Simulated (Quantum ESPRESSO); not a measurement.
# TaS2 (P1) in Quantum ESPRESSO: reference runs

How does TaS2 come out in PBE? The cell is run as given.

All numbers are computed with Quantum ESPRESSO 7.5; they aren't measurements. Logs are shortened: lines on timing, memory, paths and dates and some standing lists are left out, and cuts for length are marked.

### 1 The structure

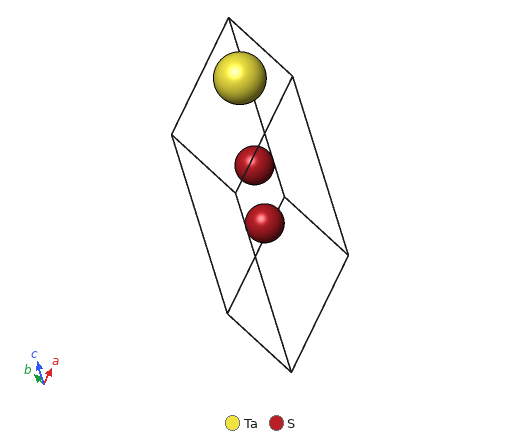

The structure, seen slightly off an axis (tantalum yellow, sulfur red).

The cell comes from a database or a generator and needn't be the stable form of this composition.

### 2 Single point, PBE

The input, pw.in:

```
&CONTROL
  calculation = 'scf'
  prefix = 'pwscf'
  outdir = './tmp'
  pseudo_dir = './pseudo'
  tprnfor = .true.
  tstress = .true.
  disk_io = 'nowf'
/
&SYSTEM
  ibrav = 0
  nat = 3
  ntyp = 2
  ecutwfc = 55
  ecutrho = 440
  nbnd = 19
  occupations = 'smearing'
  smearing = 'fd'
  degauss = 0.00367493
/
&ELECTRONS
  conv_thr = 6d-10
  electron_maxstep = 120
  mixing_beta = 0.5
/
ATOMIC_SPECIES
Ta   180.9479 Ta_pbe_v1.uspp.F.UPF
S     32.0600 s_pbe_v1.4.uspp.F.UPF
CELL_PARAMETERS angstrom
   1.6688130200    0.9634896400    6.3284135800
  -1.6688130200    0.9634896400    6.3284135800
   0.0000000000   -1.9269792900    6.3284135800
ATOMIC_POSITIONS crystal
Ta     0.8386917800    0.8366420200    0.8207824100
S      0.4154745400    0.4164994200    0.4244292200
S      0.5788336900    0.5798585700    0.5877883700
K_POINTS automatic
9 9 9 0 0 0
```

Potentials or basis: SSSP 1.3 efficiency PBE.

The run is started by

```sh
> OMP_NUM_THREADS=1 pw.x -in pw.in > pw.out
```

pw.out:

```text
This program is part of the open-source Quantum ESPRESSO suite
     for quantum simulation of materials; please cite
[... 6 lines left out ...]
     --------------------
     sticks:   dense  smooth     PW     G-vecs:    dense   smooth      PW
     Sum        2669    1331    433                64159    22671    4233

     Using Slab Decomposition

     bravais-lattice index     =            0
     lattice parameter (alat)  =      12.5011  a.u.
     unit-cell volume          =     412.0002 (a.u.)^3
     number of atoms/cell      =            3
     number of atomic types    =            2
     number of electrons       =        25.00
     number of Kohn-Sham states=           19
     kinetic-energy cutoff     =      55.0000  Ry
     charge density cutoff     =     440.0000  Ry
     scf convergence threshold =      6.0E-10
     mixing beta               =       0.5000
     number of iterations used =            8  plain     mixing
     Exchange-correlation=  SLA  PW   PBX  PBC
                           (   1   4   3   4   0   0   0)

     celldm(1)=  12.501087  celldm(2)=   0.000000  celldm(3)=   0.000000
     celldm(4)=   0.000000  celldm(5)=   0.000000  celldm(6)=   0.000000

     crystal axes: (cart. coord. in units of alat)
               a(1) = (   0.252266   0.145646   0.956634 )
               a(2) = (  -0.252266   0.145646   0.956634 )
               a(3) = (   0.000000  -0.291292   0.956634 )

     reciprocal axes: (cart. coord. in units 2 pi/alat)
               b(1) = (  1.982035  1.144328  0.348444 )
               b(2) = ( -1.982035  1.144328  0.348444 )
               b(3) = (  0.000000 -2.288656  0.348444 )

     PseudoPot. # 1 for Ta read from file:
     Ta_pbe_v1.uspp.F.UPF
     Pseudo is Ultrasoft + core correction, Zval = 13.0
     Generated by new atomic code, or converted to UPF format
     Using radial grid of  921 points,  7 beta functions with:
                l(1) =   0
                l(2) =   0
                l(3) =   1
                l(4) =   1
                l(5) =   2
                l(6) =   2
                l(7) =   3
     Q(r) pseudized with  6 coefficients,  rinner =    1.300   1.300   1.300
                                                       1.300   1.300   1.300
                                                       1.300

     PseudoPot. # 2 for S  read from file:
     s_pbe_v1.4.uspp.F.UPF
     Pseudo is Ultrasoft + core correction, Zval =  6.0
     Generated by new atomic code, or converted to UPF format
     Using radial grid of  907 points,  6 beta functions with:
                l(1) =   0
                l(2) =   0
                l(3) =   1
                l(4) =   1
                l(5) =   2
                l(6) =   2
     Q(r) pseudized with  8 coefficients,  rinner =    1.300   1.300   1.300
                                                       1.300   1.300

     atomic species   valence    mass     pseudopotential
     Ta               13.00   180.94790     Ta( 1.00)
     S                 6.00    32.06000     S ( 1.00)

     No symmetry found

   Cartesian axes

     site n.     atom                  positions (alat units)
         1        Ta     tau(   1) = (   0.0005171   0.0049183   2.3878703  )
         2        S      tau(   2) = (  -0.0002585  -0.0024592   1.2019183  )
         3        S      tau(   3) = (  -0.0002585  -0.0024592   1.6707432  )

     number of k points=   365  Fermi-Dirac smearing, width (Ry)=  0.0037

     Number of k-points >= 100: set verbosity='high' to print them.

     Dense  grid:    64159 G-vectors     FFT dimensions: (  90,  90,  90)

     Smooth grid:    22671 G-vectors     FFT dimensions: (  60,  60,  60)

     Initial potential from superposition of free atoms

     starting charge      24.9988, renormalised to      25.0000

     negative rho (up, down):  9.461E-02 0.000E+00
     Starting wfcs are   21 randomized atomic wfcs

     Self-consistent Calculation

     iteration #  1     ecut=    55.00 Ry     beta= 0.50
     Davidson diagonalization with overlap
     ethr =  1.00E-02,  avg # of iterations =  4.7

     Threshold (ethr) on eigenvalues was too large:
     Diagonalizing with lowered threshold

     Davidson diagonalization with overlap
     ethr =  5.30E-04,  avg # of iterations =  1.8

     negative rho (up, down):  9.712E-02 0.000E+00

     total energy              =    -190.27529912 Ry
     estimated scf accuracy    <       0.13844280 Ry

     iteration #  2     ecut=    55.00 Ry     beta= 0.50
     Davidson diagonalization with overlap
     ethr =  5.54E-04,  avg # of iterations =  2.0

     negative rho (up, down):  9.814E-02 0.000E+00

     total energy              =    -190.28539568 Ry
     estimated scf accuracy    <       0.09051854 Ry

     iteration #  3     ecut=    55.00 Ry     beta= 0.50
     Davidson diagonalization with overlap
     ethr =  3.62E-04,  avg # of iterations =  2.5

     negative rho (up, down):  9.918E-02 0.000E+00

     total energy              =    -190.30680020 Ry
     estimated scf accuracy    <       0.02542858 Ry

     iteration #  4     ecut=    55.00 Ry     beta= 0.50
     Davidson diagonalization with overlap
     ethr =  1.02E-04,  avg # of iterations =  2.2

     negative rho (up, down):  1.003E-01 0.000E+00

     total energy              =    -190.30995202 Ry
     estimated scf accuracy    <       0.00084059 Ry

     iteration #  5     ecut=    55.00 Ry     beta= 0.50
     Davidson diagonalization with overlap
     c_bands:  1 eigenvalues not converged
     c_bands:  1 eigenvalues not converged
     c_bands:  1 eigenvalues not converged
     ethr =  3.36E-06,  avg # of iterations =  7.7

     negative rho (up, down):  1.004E-01 0.000E+00

     total energy              =    -190.31007816 Ry
     estimated scf accuracy    <       0.00026090 Ry

     iteration #  6     ecut=    55.00 Ry     beta= 0.50
     Davidson diagonalization with overlap
     ethr =  1.04E-06,  avg # of iterations =  1.8

     negative rho (up, down):  1.004E-01 0.000E+00

     total energy              =    -190.31010593 Ry
     estimated scf accuracy    <       0.00002514 Ry

     iteration #  7     ecut=    55.00 Ry     beta= 0.50
     Davidson diagonalization with overlap
     ethr =  1.01E-07,  avg # of iterations =  2.0

     negative rho (up, down):  1.004E-01 0.000E+00

     total energy              =    -190.31011284 Ry
     estimated scf accuracy    <       0.00000137 Ry

     iteration #  8     ecut=    55.00 Ry     beta= 0.50
     Davidson diagonalization with overlap
     ethr =  5.48E-09,  avg # of iterations =  4.0

     negative rho (up, down):  1.004E-01 0.000E+00

     total energy              =    -190.31011357 Ry
     estimated scf accuracy    <       0.00000007 Ry

     iteration #  9     ecut=    55.00 Ry     beta= 0.50
     Davidson diagonalization with overlap
     ethr =  2.85E-10,  avg # of iterations =  2.4

     negative rho (up, down):  1.004E-01 0.000E+00

     total energy              =    -190.31011359 Ry
     estimated scf accuracy    <          2.9E-09 Ry

     iteration # 10     ecut=    55.00 Ry     beta= 0.50
     Davidson diagonalization with overlap
     ethr =  1.15E-11,  avg # of iterations =  4.0

     negative rho (up, down):  1.004E-01 0.000E+00

     End of self-consistent calculation

     Number of k-points >= 100: set verbosity='high' to print the bands.

     the Fermi energy is     8.8713 ev

!    total energy              =    -190.31011359 Ry
     estimated scf accuracy    <          4.1E-10 Ry
     smearing contrib. (-TS)   =      -0.00136149 Ry
     internal energy E=F+TS    =    -190.30875210 Ry

     The total energy is F=E-TS. E is the sum of the following terms:
     one-electron contribution =     -72.78750325 Ry
     hartree contribution      =      45.21416819 Ry
     xc contribution           =     -59.17705597 Ry
     ewald contribution        =    -103.55836107 Ry

     convergence has been achieved in  10 iterations

     negative rho (up, down):  1.004E-01 0.000E+00

     Forces acting on atoms (cartesian axes, Ry/au):

     atom    1 type  1   force =    -0.00269638   -0.02718843    0.02896970
     atom    2 type  2   force =     0.00143712    0.01432026   -0.02274333
     atom    3 type  2   force =     0.00125926    0.01286817   -0.00622636

     Total force =     0.050160     Total SCF correction =     0.000063

     Computing stress (Cartesian axis) and pressure

     negative rho (up, down):  1.004E-01 0.000E+00
          total   stress  (Ry/bohr**3)                   (kbar)     P=       15.80
   0.00012005   0.00000360  -0.00000075           17.66        0.53       -0.11
   0.00000360   0.00001903  -0.00000571            0.53        2.80       -0.84
  -0.00000075  -0.00000571   0.00018308           -0.11       -0.84       26.93

=------------------------------------------------------------------------------=
   JOB DONE.
=------------------------------------------------------------------------------=
```

Run time: 12 min. Hardware: 1 thread of Intel Xeon Platinum 8488C (Sapphire Rapids), shared host; peak memory 0.77 GiB.

Results:

```yaml
Free_energy: -2589.3010 eV
Pressure: 1.6 GPa
Largest_force: 1.024 eV/Å
Band_gap_on_the_k_mesh: none (metal or under the smearing width)
```

Forces in eV/Å, atoms in the order of the input:
```
Ta  -0.069 -0.699  0.745
S    0.037  0.368 -0.585
S    0.032  0.331 -0.160
```

Caveat: forces of over 1 eV/Å show positions far from the minimum, so gaps and moduli don't describe the material at rest. The run has no spin-orbit coupling, so splittings on Ta are missing.
